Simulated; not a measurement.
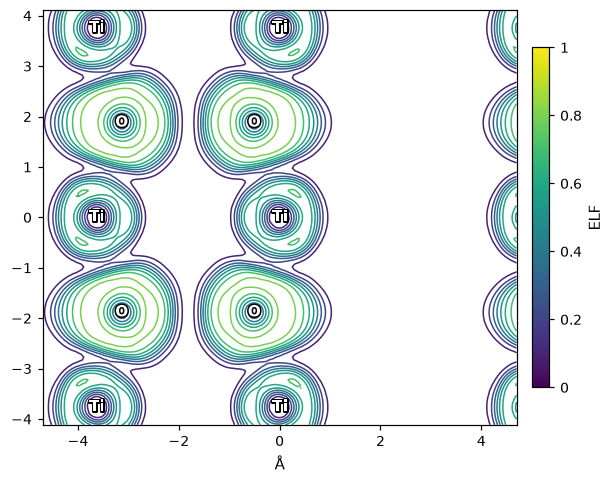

TiO2. ELF on the (010) plane of the conventional cell.

Space group I4/m; a structure from a database of computed crystals, not necessarily the ambient phase; computed without spin polarisation.

Theory: DFT r2SCAN, scalar-relativistic, plane waves, PAW.

Q: Describe what can be read from this map.

A: The plane passes through Ti and O nuclei. Ti–O (1.95 Å): the ELF peaks at about 0.80 in the valence shell of O, 0.6 Å from its nucleus, and is about 0.20 at the midpoint (no shared electron pair shows on this line). The features right at Ti lie inside the PAW spheres, where the map follows smoothed inner orbitals and isn't to be read closely.

The r2SCAN single point behind this (12 atoms in its input) needed 3.9 min (wall time) on 2 threads of Arm Neoverse V1, with a peak memory of 2.2 GiB. The host was shared, and the program was a development build.
